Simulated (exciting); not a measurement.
**Energy of BiTe along an even scaling of the cell**

System: BiTe (Fm-3m, 2 atoms in the cell).
Method: Kohn-Sham DFT of a periodic cell, PBE, all-electron LAPW+lo, shipped species files, no spin polarisation (exciting sodium).

The 7 runs differ only in the geometry, by an even scaling of the cell at fixed fractional positions. The structure derives from an entry of the Crystallography Open Database.

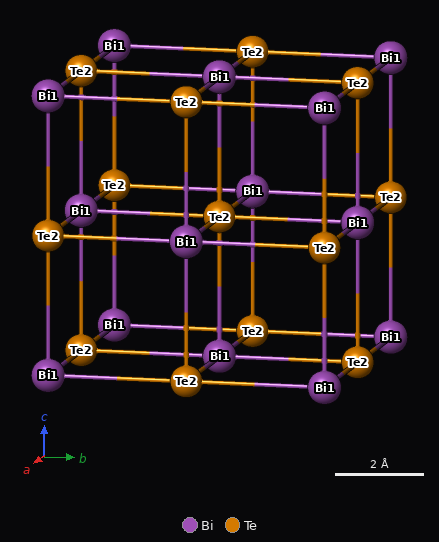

Figure 1. The structure of run 4 (ball-and-stick view of the cell 4 times as large as that of the calculation, set on its symmetry axes, seen slightly off an axis; atoms are numbered from 1 in the order of the input).

### Input of run 4
```
<input>
  <title>BiTe</title>
  <structure speciespath="./" tshift="false">
    <crystal scale="1">
      <basevect>0.000000000000 6.113264013164 6.113264013164</basevect>
      <basevect>6.113264013164 0.000000000000 6.113264013164</basevect>
      <basevect>6.113264013164 6.113264013164 0.000000000000</basevect>
    </crystal>
    <species speciesfile="Bi.xml" rmt="2.3">
      <atom coord="0.000000000000 0.000000000000 0.000000000000"/>
    </species>
    <species speciesfile="Te.xml" rmt="2.3">
      <atom coord="0.500000000000 0.500000000000 0.500000000000"/>
    </species>
  </structure>
  <groundstate do="fromscratch" ngridk="7 7 7" rgkmax="9" gmaxvr="14" lmaxapw="10" lmaxmat="10" lmaxvr="8" xctype="GGA_PBE" stype="Fermi Dirac" swidth="0.00183747" nempty="10" ValenceRelativity="iora*" epsengy="1e-05" epspot="1e-05" maxscl="60" tforce="true" outputlevel="normal"/>
</input>
```

Command:
```bash
OMP_NUM_THREADS=1 exciting_smp
```

Run 3 has the same physical settings and fractional positions; its lattice vectors (Å) are:
```
   0.000000    3.213288    3.213288
   3.213288    0.000000    3.213288
   3.213288    3.213288    0.000000
```

### Results, with one run withheld

```tsv
run	volume per atom (Å³)	free energy per atom, from the lowest run given (meV)
1	31.824	34.19
2	32.501	17.89
3	33.178	?
4	33.855	1.30
5	34.532	0.00
6	35.209	1.81
7	35.886	7.73
```

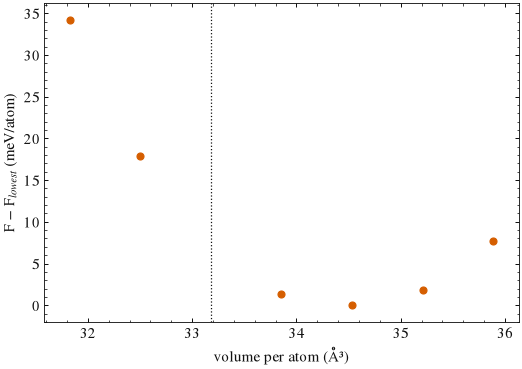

Figure 2. Free energy per atom of the runs given; the dotted line marks run 3.

Fit the runs given and predict run 3.

A cubic polynomial in V^(−2/3) (the Birch–Murnaghan form), fitted to the 6 runs given, misses them by at most 0.23 meV per atom. With x = V^(−2/3) − 0.09544 Å⁻², it reads F = 1.0323 + 2546 x + 1.2848e+06 x² + 8.4842e+06 x³ (meV per atom). At run 3 it gives 7.20 meV per atom, and the run itself gives 7.83. The fit has its minimum at 34.456 Å³ per atom, where V d²F/dV² gives 46.4 GPa: the bulk modulus at this level, since symmetry fixes the shape and the positions.

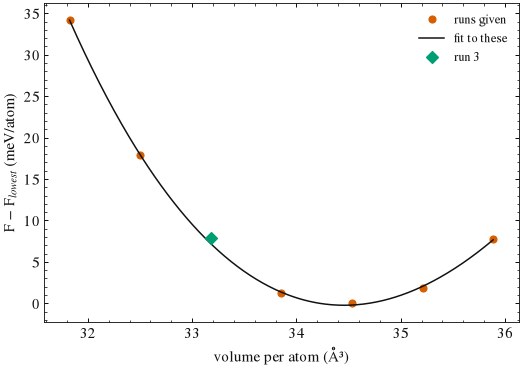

Figure 3. The fit and the withheld run.

### Some lines of the output (run 3)
```
[...]
 Fermi energy                               :         0.24775750
 DOS at Fermi energy (states/Ha/cell)       :        78.60827912
 Absolute change in total energy   (target) :  0.138999E-03  ( 0.100000E-04)
 Total energy                               :    -28378.47043069
 DOS at Fermi energy (states/Ha/cell)       :        78.60827571
 Absolute change in total energy   (target) :  0.281175E-04  ( 0.100000E-04)
 Total energy                               :    -28378.47043190
 DOS at Fermi energy (states/Ha/cell)       :        78.60829366
 Absolute change in total energy   (target) :  0.121305E-05  ( 0.100000E-04)
 Total energy                               :    -28378.47043529
 DOS at Fermi energy (states/Ha/cell)       :        78.60829633
 Absolute change in total energy   (target) :  0.338969E-05  ( 0.100000E-04)
 Total energy                               :    -28378.47043320
 DOS at Fermi energy (states/Ha/cell)       :        78.60829410
```

Notes: Spin–orbit coupling is left out, which matters for Bi.

Wall-clock times with 2 atoms in the input: PBE equation of state (6 runs), 81 s to 1.7 min each; PBE single point, 93 s. They ran on one thread of Arm Neoverse V2. Each time covers all that its run computed. The hosts were shared with other jobs, which can slow a run.
